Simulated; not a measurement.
SiO2: several calculations on one system

**1. Relaxation**

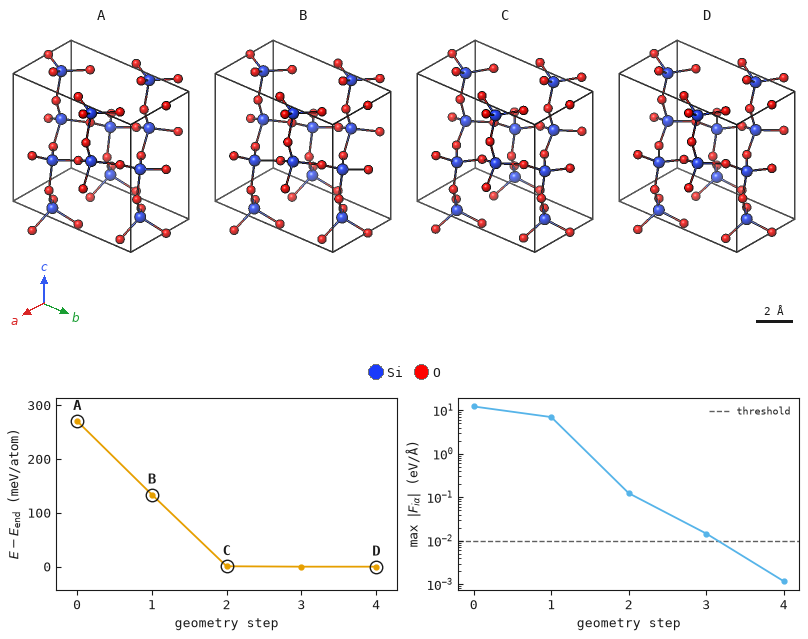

Frames of a relaxation of crystalline SiO2 (set up in P1), marked on the history of the run. Style: ball-and-stick. Shown: the larger cell on standard axes (2 times the calculation's cell), from a free direction.

Case: all O atoms moved 0.2 Å in one direction; relaxed back.

These are results of DFT LDA, scalar-relativistic, plane waves, PAW, not measurements. (plane-wave cutoff 420 eV; k-point mesh 4 × 6 × 6; occupations gaussian; smearing width 0.05 eV; no spin polarisation; atoms relaxed in a fixed cell; force threshold 0.01 eV/Å; at most 80 steps)

Q: Describe the path.

A: The energy falls by 271 meV per atom in 4 geometry steps. The largest force component goes from 12 to 0.0012 eV/Å. The largest moves, 0.13 Å, are those of Si atoms. Largest moves by element: Si 0.13 Å, O 0.07 Å. The lattice vectors keep their values. Some distances before and after: O–Si 1.411 → 1.606 Å, O–Si 1.787 → 1.606 Å, O–Si 1.477 → 1.606 Å, O–Si 1.722 → 1.609 Å. Bond angles that change, for instance: Si–O–Si 134.5° → 146.5°, Si–O–Si 158.1° → 146.4°, O–Si–O 119.0° → 108.6°. Within 0.06 Å the space group is P1 at the start and Ama2 at the end; at a tighter tolerance small leftover displacements or strains of the cell lower it. The run took 2.5 min on 2 threads of Arm Neoverse V2, with other jobs on the host, peak memory 0.69 GiB. From step 0 to 1: O atoms move most (0.04 Å), energy −137 meV per atom. From step 1 to 2: Si and O atoms move most (0.12 Å), energy −133 meV per atom. From step 2 to 4: an O atom moves most (0.06 Å), energy −0.7 meV per atom.

**2. Relaxation**

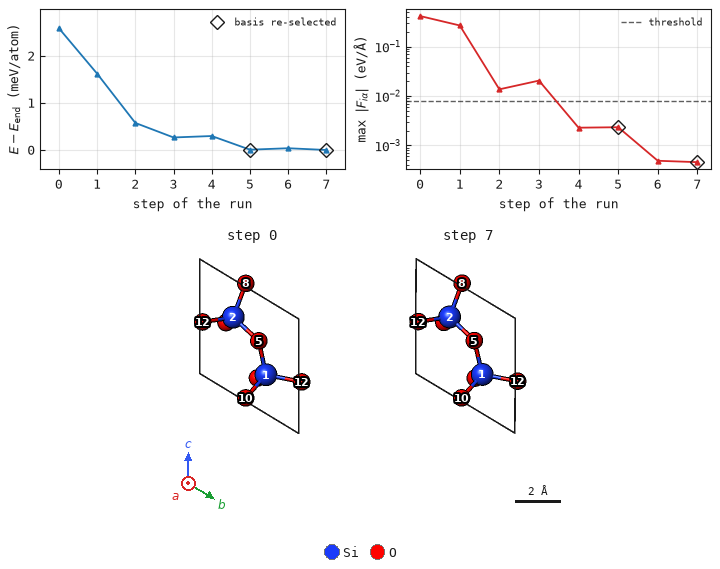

First and last geometry of a relaxation of solid SiO2 (set up in Pm), with the history of the run. The picture is a ball-and-stick view of the cell of the calculation, seen along the a axis.

Case: biaxial strain in the a-b plane of +1.0 %; c and atoms relaxed.

The calculation used DFT PBE, scalar-relativistic, plane waves, PAW.

Input
```yaml
crystal:
  lattice:
    - [8.4766516927, 0.0, 0.0]
    - [0.0, 4.4903257166, 2.5521583672]
    - [0.0, -4.4555887228, 2.491041307]
  atoms:
    - { symbol: Si, position: [0.9373744102, 0.6694207088, 0.3396284916] }
    - { symbol: Si, position: [0.4373744102, 0.3396284916, 0.6694207088] }
    - { symbol: Si, position: [0.5626255898, 0.6694207088, 0.3396284916] }
    - { symbol: Si, position: [0.0626255898, 0.3396284916, 0.6694207088] }
    - { symbol: O, position: [0.0, 0.5975348086, 0.5975348086] }
    - { symbol: O, position: [0.5394822738, 0.0300364254, 0.4654358056] }
    - { symbol: O, position: [0.25, 0.266370646, 0.5835218639] }
    - { symbol: O, position: [0.4605177262, 0.4654358056, 0.0300364254] }
    - { symbol: O, position: [0.75, 0.5835218639, 0.266370646] }
    - { symbol: O, position: [0.0394822738, 0.4654358056, 0.0300364254] }
    - { symbol: O, position: [0.5, 0.5975348086, 0.5975348086] }
    - { symbol: O, position: [0.9605177262, 0.0300364254, 0.4654358056] }
basis:
  ecutwfc: 420
kpoints:
  mp_grid: { grid: [4, 6, 6] }
hamiltonian:
  xc: pbe
scf:
  occupations: { method: gaussian, width: 0.02 }
output:
  forces: true
  stress: true
  eigenvalues: true
relax:
  adjacent_minimum: "off"
  f_tol: 0.008
  max_steps: 40
  cell: { stress_tol: 0.015, fix: [a, b, gamma] }
```

Run as
```bash
dft run input.yaml --threads 2 --pin off --max-ram 5120MiB --backend cpu --events-out ev --progress --plain --runs-dir out
```

Q: Did the run converge, and what did it change?

A: It converged. The energy falls by 2.6 meV per atom in 5 accepted moves (7 points after the start). Largest force component: 0.42 eV/Å at the start, 0.00046 eV/Å at the end. The pressure goes from −2.00 to −0.56 GPa. The SCF was repeated twice at an unchanged geometry on a basis and grid sized afresh for the cell, which shifted the energy by 0.3 meV per atom at most. The atom that moves furthest relative to the cell is O9 (0.072 Å along [0 3 1]). Largest moves by element: O 0.072 Å, Si 0.003 Å. The volume changes by +0.6 %, with a unchanged at 8.477 Å, b unchanged at 5.165 Å, c 5.105 → 5.114 Å (+0.2 %), α 121.2° → 120.8°. Among the contacts that change: Si1–O9 1.639 → 1.625 Å, Si1–O12 1.638 → 1.624 Å, Si2–O6 1.633 → 1.625 Å. Among the angles between lasting bonds that change: Si2–O6–Si3 148.5° → 152.8°, Si1–O9–Si3 151.3° → 154.9°. The space group stays Pm (No. 6). Cost: 4 min on 2 threads of Arm Neoverse V1, on a shared host, peak memory 0.66 GiB.

**3. A change**

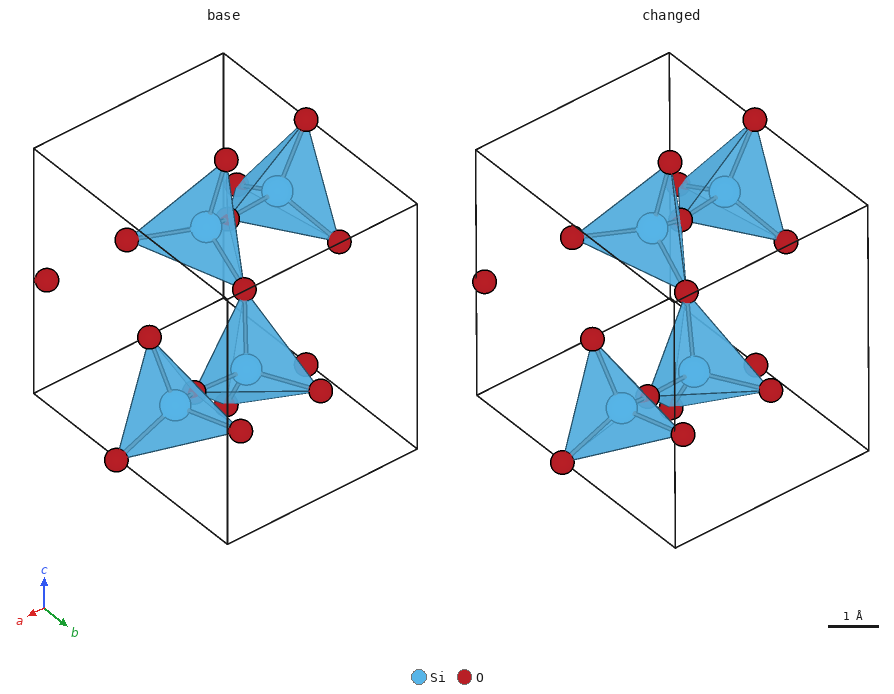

Left: crystalline SiO2 (set up in Ama2). Right: the same structure after one change, at the same scale. A polyhedral model of the cell of the calculation, seen slightly off an axis.

These are results of DFT PBE, scalar-relativistic, plane waves, PAW, not measurements. (plane-wave cutoff 420 eV; k-point mesh 4 × 6 × 6; occupations gaussian; smearing width 0.02 eV; no spin polarisation)

Question: What distinguishes the right structure from the left one?

Answer: Biaxial strain in the a–b plane, +2.0 %, is applied. The c axis and the atoms are relaxed.

Question: How do the computed properties respond?

Answer: Cell: a 8.393 → 8.561 Å (+2.0 %), b 5.114 → 5.216 Å (+2.0 %), c 5.114 → 5.120 Å (+0.1 %). Volume +4.2 %. The largest move relative to the cell is that of an O atom, 0.16 Å along [0 2 1]. Largest moves by element: O 0.16 Å, Si 0.01 Å. The space group (tolerance 0.01 Å) goes from Ama2 (No. 40) to Pm (No. 6). The energy rises by 3.3 meV per atom. Pressure: 0.0 GPa before, −1.1 GPa after. The principal stresses (compression positive) are −1.6 GPa along b, −1.8 GPa along a, none along the third axis.

**4. Series**

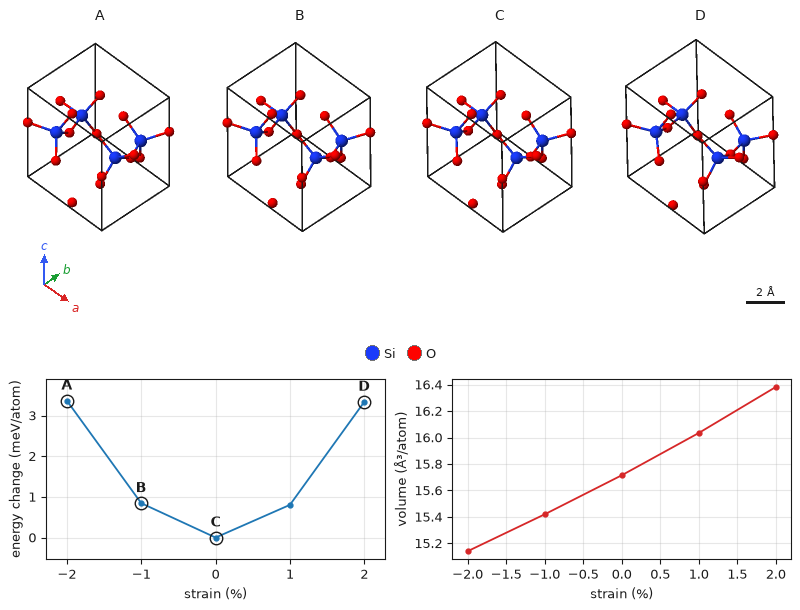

Members of a series of calculations on solid SiO₂ (set up in Ama2), marked on the first curve. The picture is a ball-and-stick view of the cell of the calculation, reduced to other axes, seen slightly off an axis. Lengths and directions refer to the drawn axes.

All numbers below come from DFT PBE, scalar-relativistic, plane waves, PAW. Settings: plane-wave cutoff 420 eV; k-point mesh 4 × 6 × 6; occupations gaussian; smearing width 0.02 eV; no spin polarisation.

Which kind of strain is it, and how does the structure respond?

Biaxial strain in the a–b plane, c and atoms relaxed. A (strain −2.0 %): energy change 3.4 meV/atom, volume 15.14 Å³ per atom. B (strain −1.0 %): energy change 0.8 meV/atom, volume 15.42 Å³ per atom. C (strain 0.0 %): energy change 0.0 meV/atom, volume 15.71 Å³ per atom. D (strain 2.0 %): energy change 3.3 meV/atom, volume 16.38 Å³ per atom. The rest compares A with D. The drawn cell changes as follows: a 5.012 → 5.216 Å (+4.1 %), b 8.225 → 8.561 Å (+4.1 %), c 5.014 → 5.114 Å (+2.0 %), β 118.5° → 120.6°; the volume changes by +8.2 %. Near-neighbour distances before and after: O–Si 1.624 → 1.624 to 1.629 Å.
